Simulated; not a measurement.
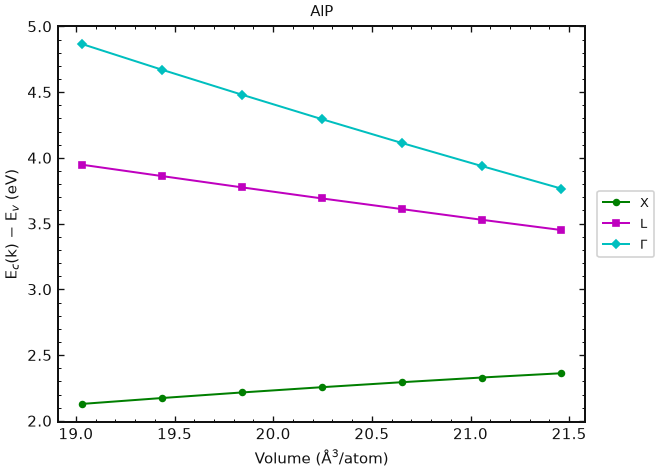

Lowest conduction level at each named k point, counted from the valence-band top at Γ.

System: zincblende AlP, space group F-43m (No. 216), 2 atoms in the primitive cell. The cell is scaled uniformly. Level of theory: HSE06, built-in PAW, no spin polarisation, no spin-orbit coupling, 6×6×6 k mesh, 420 eV cutoff, Fermi-Dirac smearing of 0.05 eV.

Q: How does each level move from 19.03 Å³/atom to 21.46 Å³/atom?

A: X rises by 0.23 eV, L falls by 0.50 eV and Γ falls by 1.10 eV.

Q: What are the deformation potentials dE/d ln V?

A: Straight lines against ln V have slopes of +1.9 eV at X, −4.1 eV at L and −9.2 eV at Γ.

Q: Which of these conduction levels is lowest, and does that change?

A: The lowest is the one at X, over the whole range, so among these points the gap stays indirect.

The values:
| volume | X (eV) | L (eV) | Γ (eV) |
| --- | --- | --- | --- |
| 19.03 Å³/atom | 2.13 | 3.95 | 4.87 |
| 19.44 Å³/atom | 2.17 | 3.86 | 4.67 |
| 19.84 Å³/atom | 2.22 | 3.78 | 4.48 |
| 20.25 Å³/atom | 2.26 | 3.69 | 4.29 |
| 20.65 Å³/atom | 2.29 | 3.61 | 4.11 |
| 21.06 Å³/atom | 2.33 | 3.53 | 3.94 |
| 21.46 Å³/atom | 2.36 | 3.45 | 3.77 |

The k mesh is thin for exact exchange. The PAW data sets were made with another functional.

Wall time of the runs with 2 atoms in the input: HSE06 single point (6 runs), 9.9 to 12 s each; HSE06 band structure, 44 s. They ran on one NVIDIA H100 GPU, with 2 threads of AMD EPYC 7R13 (Zen 3). This isn't a like-for-like benchmark. The hosts were shared, and the program was a development build.
